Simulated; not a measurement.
Consider Ti$_{2}$O.

Input

```
crystal:
  lattice:
    - [2.9180053957, 0.0, 0.0]
    - [-1.4590026978, 2.5270668011, 0.0]
    - [0.0, 0.0, 4.7174973772]
  atoms:
    - { symbol: Ti, position: [0.6666666667, 0.3333333333, 0.2678015652] }
    - { symbol: Ti, position: [0.3333333333, 0.6666666667, 0.7321984348] }
    - { symbol: O, position: [0.0, 0.0, 0.0] }
basis:
  ecutwfc: 420
  ecutrho_ratio: 4
kpoints:
  mp_grid: { grid: [14, 14, 8] }
hamiltonian:
  xc: pbe
scf:
  occupations: { method: gaussian, width: 0.05 }
output:
  forces: true
  stress: true
  eigenvalues: true
  eigenstates:
    nscf_kmesh: { grid: [24, 24, 14] }
    de_dk: true
    e_range: [-2.5, 2.5]
  write_density: true
  write_potential: true
  elf: true
  volumetric_format: npy
```

Command:

```sh
dft run input.yaml --threads 4 --pin off --max-ram 9216MiB --backend cpu --events-out ev --progress --plain --runs-dir out
```

Below, planes, directions and counts refer to the conventional cell (a = 2.92 Å, b = 2.92 Å, c = 4.72 Å, α = 90.00°, β = 90.00°, γ = 120.00°).

Space group P-3m1; started from the Ti2O prototype; computed pressure about 12 GPa in this cell; computed without spin polarisation.

Method: DFT PBE, scalar-relativistic, plane waves, PAW.

Question: What will maps of the valence pseudo-density and electron localisation function show?

Answer: Ti–O (2.11 Å): ρ is about 0.46 e/Å³ halfway; the ELF peaks at about 0.80 in the valence shell of O, 0.6 Å from its nucleus, and is about 0.10 at the midpoint; no localised pair shows between them.
Ti–Ti (2.76 Å): ρ is about 0.25 e/Å³ halfway; the ELF is about 0.25 at the midpoint; no localised pair shows between them.
The ELF has a maximum of about 0.85 in the space between the atoms, 1.7 Å from four Ti atoms, on no atom or two-centre bond.

Question: Does the calculation give a band gap?

Answer: It has no gap at the Fermi level in this calculation; for some compounds with open d or f shells that is a failure of the functional, or of the magnetic order tried, and not a property.

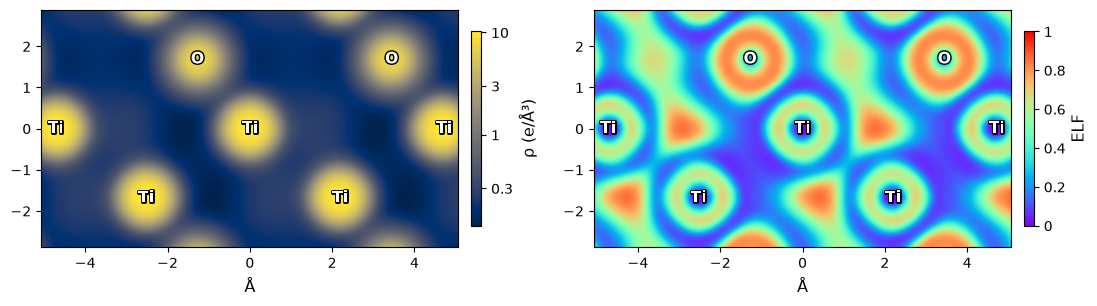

Computed valence pseudo-density and electron localisation function on the (110) plane of the conventional cell, in this order. 

Core electrons are frozen (PAW), and the valence fields are smoothed inside the atomic spheres.

Run time: the PBE single point behind this (3 atoms in its input) took 3.4 s of wall time on 4 threads of Intel Xeon 6975P-C (Granite Rapids), with a peak memory of 0.62 GiB. The host was shared, and the program was a development build.
